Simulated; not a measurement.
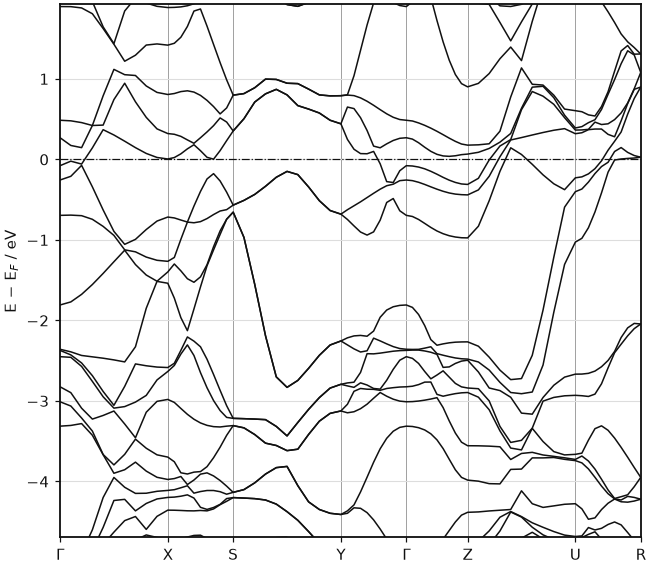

Band structure. Energies are counted from the Fermi level. The path runs straight from each named point to the next.

**What lattice type does the k path imply?**

A primitive orthorhombic lattice: the path Γ–X–S–Y–Γ–Z–U–R runs through the special points of its Brillouin zone.

Input of the run:

```yaml
crystal:
  lattice:
    - [4.57045186, 0.0, 0.0]
    - [0.0, 2.77508999, 0.0]
    - [0.0, 0.0, 4.8757813]
  atoms:
    - { symbol: Pd, position: [0.75, 0.5, 0.81339552] }
    - { symbol: Pd, position: [0.25, 0.5, 0.18660448] }
    - { symbol: Ti, position: [0.75, 0.0, 0.29752214] }
    - { symbol: Ti, position: [0.25, 0.0, 0.70247786] }
kpoints:
  mp_grid: { grid: [6, 10, 6] }
  band_path:
    path:
      - [0.0, 0.0, 0.0]
      - [0.0, -0.5, 0.0]
      - [-0.5, -0.5, 0.0]
      - [-0.5, 0.0, 0.0]
      - [0.0, 0.0, 0.0]
      - [0.0, 0.0, -0.5]
      - [0.0, -0.5, -0.5]
      - [-0.5, -0.5, -0.5]
    npoints: 10
scf:
  occupations: { method: fermi_dirac, width: 0.05 }
hamiltonian:
  xc: pbesol
  pseudopotentials: { kind: all_electron, lapw: { basis_error: 0.002 } }
output:
  forces: true
  stress: true
  eigenvalues: true
```

System: TiPd, space group Pmma (No. 51), 4 atoms in the cell.

PBEsol, all-electron LAPW, no spin polarisation, no spin-orbit coupling, 6×10×6 k mesh, Fermi-Dirac smearing of 0.05 eV.

**Is there a gap at the Fermi level?**

A metal: bands cross the Fermi level along this path.

**Which levels at Y lie nearest to the Fermi level?**

At Y the nearest levels lie 0.68 eV below and 0.44 eV above the Fermi level.

The cell is at −4 GPa in this functional. The cell comes from a database of computed structures, and whether it is the stable form of this composition wasn't checked. Bands are joined in order of energy, so crossings between the computed points show as kinks or gaps. In reduced coordinates of the cell that was run, X is (0, −0.5, 0), S is (−0.5, −0.5, 0), Y is (−0.5, 0, 0), Z is (0, 0, −0.5), U is (0, −0.5, −0.5) and R is (−0.5, −0.5, −0.5).

The PBEsol band structure behind this (4 atoms in its input) took 55 s of wall time on 2 threads of Arm Neoverse V1, with a peak memory of 0.78 GiB. The command was `dft run input.yaml --threads 2 --pin off --max-ram 8192MiB --backend cpu --events-out ev --progress --plain --runs-dir out`. The host was shared, so the time is rough. The program was a development build.
